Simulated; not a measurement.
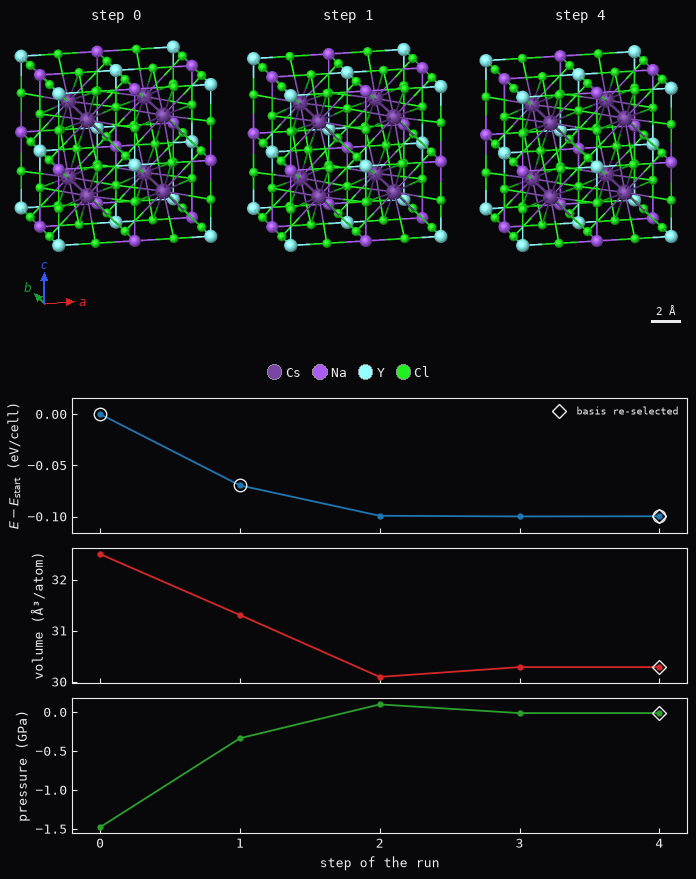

Frames of a relaxation of a crystal of Cs2NaYCl6 (set up in Fm-3m), marked on the history of the run. The picture is a ball-and-stick view of the conventional cell (4 times the calculation's cell), seen slightly off an axis. Lengths and directions refer to the drawn axes.

Method: DFT PBEsol, scalar-relativistic, plane waves, PAW. Settings: plane-wave cutoff 420 eV; k-point mesh 4 × 4 × 4; occupations gaussian; smearing width 0.02 eV; no spin polarisation; cell and atoms relaxed; force threshold 0.005 eV/Å; at most 80 steps.

Question: Describe the path.

Answer: The largest moves relative to the cell, 0.019 Å, are those of Cl atoms. Cs and Na and Y stay in place. The drawn cell changes as follows: a = b = c 10.914 → 10.660 Å (−2.3 %); the volume changes by −6.8 %. Some distances before and after: Cl–Cs 3.859 → 3.770 Å, Cl–Na 2.810 → 2.726 Å, Cl–Y 2.647 → 2.604 Å. The space group stays Fm-3m (No. 225). After 3 accepted moves (4 points after the start) the energy has fallen by 99.7 meV per cell of the calculation. The largest force component goes from 0.17 to 0.00061 eV/Å. Pressure: −1.48 GPa at the start and −0.01 GPa at the end. The SCF was repeated once at an unchanged geometry on a basis and grid sized afresh for the cell, which shifted the energy by 0.2 meV per cell of the calculation at most. The run took 66 s on 8 threads of AMD EPYC (Zen 3), on a shared host, peak memory 1.1 GiB. From step 0 to 1: Cl atoms move most (0.02 Å), volume −3.7 %, energy −69.6 meV per cell of the calculation. From step 1 to 4: Cl atoms move most (0.03 Å), volume −3.3 %, energy −30.1 meV per cell of the calculation.

```csv
step,"E − E(0), meV/atom","largest force component, eV/Å","pressure, GPa","volume, Å³/atom",note
0,0.00,0.1721,-1.48,32.497,
1,-6.96,0.1743,-0.34,31.306,
2,-9.93,0.0130,0.10,30.095,
3,-9.99,0.0006,-0.01,30.287,
4,-9.97,0.0006,-0.01,30.287,"same geometry, new basis"
```
